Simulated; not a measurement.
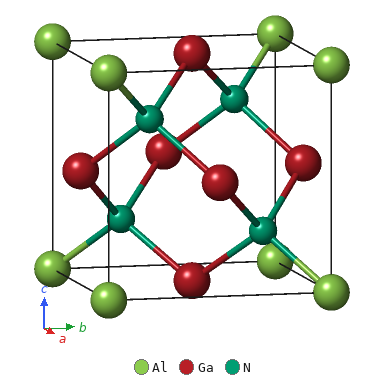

System: AlGa₃N₄, space group P-43m (No. 215). The picture shows the cell.

The given structure:
```yaml
crystal:
  lattice:
    - [4.42697, 0.00000, 0.00000]
    - [0.00000, 4.42697, 0.00000]
    - [0.00000, 0.00000, 4.42697]
  atoms:
    - { symbol: Al, position: [0.00000, 0.00000, 0.00000] }
    - { symbol: Ga, position: [0.50000, 0.50000, 0.00000] }
    - { symbol: Ga, position: [0.50000, 0.00000, 0.50000] }
    - { symbol: Ga, position: [0.00000, 0.50000, 0.50000] }
    - { symbol: N, position: [0.75482, 0.75482, 0.24518] }
    - { symbol: N, position: [0.75482, 0.24518, 0.75482] }
    - { symbol: N, position: [0.24518, 0.75482, 0.75482] }
    - { symbol: N, position: [0.24518, 0.24518, 0.24518] }
```

Computed with an electronic-structure code: harmonic phonon frequencies at the irreducible points of a q mesh with atoms at rest in the given cell, q in fractions of the reciprocal cell vectors, no long-range term at q = 0, imaginary frequencies are negative, the first points where there are many; plane waves with PAW datasets. Level: LDA, no spin polarisation.

- wave cutoff: 420 eV
- k mesh: 6×6×6
- occupations: fixed
- pressure: 0 GPa
- phonon method: linear response
- q mesh: 2×2×2

Predict the phonon frequencies at several wave vectors (in fractions of the reciprocal vectors of the given cell).

No frequency is imaginary, so the structure is stable to these displacements at the wave vectors computed. The highest mode among the wave vectors computed lies at 780.0 cm⁻¹, at (0 0 −0.5) (at the zone centre itself the field of polar modes is left out).

```csv
at,frequency (cm⁻¹)
(0 0 0),0.0
(0 0 0),0.0
(0 0 0),0.0
(0 0 0),194.1
(0 0 0),194.1
(0 0 0),194.1
(0 0 0),238.3
(0 0 0),238.3
(0 0 0),238.3
(0 0 0),418.0
(0 0 0),418.0
(0 0 0),418.0
(0 0 0),575.2
(0 0 0),575.2
(0 0 0),575.2
(0 0 0),611.4
(0 0 0),611.4
(0 0 0),611.4
(0 0 0),666.8
(0 0 0),666.8
(0 0 0),666.8
(0 0 0),690.6
(0 0 0),690.6
(0 0 0),708.6
(0 0 -0.5),152.8
(0 0 -0.5),152.8
(0 0 -0.5),172.8
(0 0 -0.5),172.8
(0 0 -0.5),213.1
(0 0 -0.5),226.2
(0 0 -0.5),233.1
(0 0 -0.5),266.5
(0 0 -0.5),266.5
(0 0 -0.5),353.0
(0 0 -0.5),386.5
(0 0 -0.5),386.5
(0 0 -0.5),587.2
(0 0 -0.5),587.2
(0 0 -0.5),611.8
(0 0 -0.5),611.8
(0 0 -0.5),636.5
(0 0 -0.5),651.9
(0 0 -0.5),666.9
(0 0 -0.5),666.9
(0 0 -0.5),682.0
(0 0 -0.5),691.8
(0 0 -0.5),727.2
(0 0 -0.5),780.0
(0 -0.5 -0.5),149.2
(0 -0.5 -0.5),151.0
(0 -0.5 -0.5),171.3
(0 -0.5 -0.5),171.3
(0 -0.5 -0.5),216.4
(0 -0.5 -0.5),221.6
(0 -0.5 -0.5),221.6
(0 -0.5 -0.5),273.6
(0 -0.5 -0.5),285.2
(0 -0.5 -0.5),364.9
(0 -0.5 -0.5),381.0
(0 -0.5 -0.5),381.0
```
(the first 60 of 96 rows)

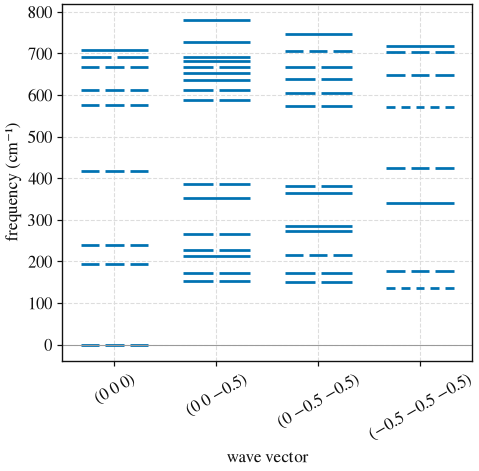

Imaginary frequencies are drawn as negative.

Limits of the calculation: response not fully shown to be converged on the k mesh; phonon interpolation lacks quadrupole term.

The LDA phonon run behind this took 4.6 min of wall time on 4 threads of Arm Neoverse V1, with a peak memory of 1.8 GiB. Launch command: `dft run input.yaml --threads 4 --pin off --max-ram 12288MiB --backend cpu --events-out ev --progress --plain --runs-dir out`. The host was shared with other jobs. The program was a development build.
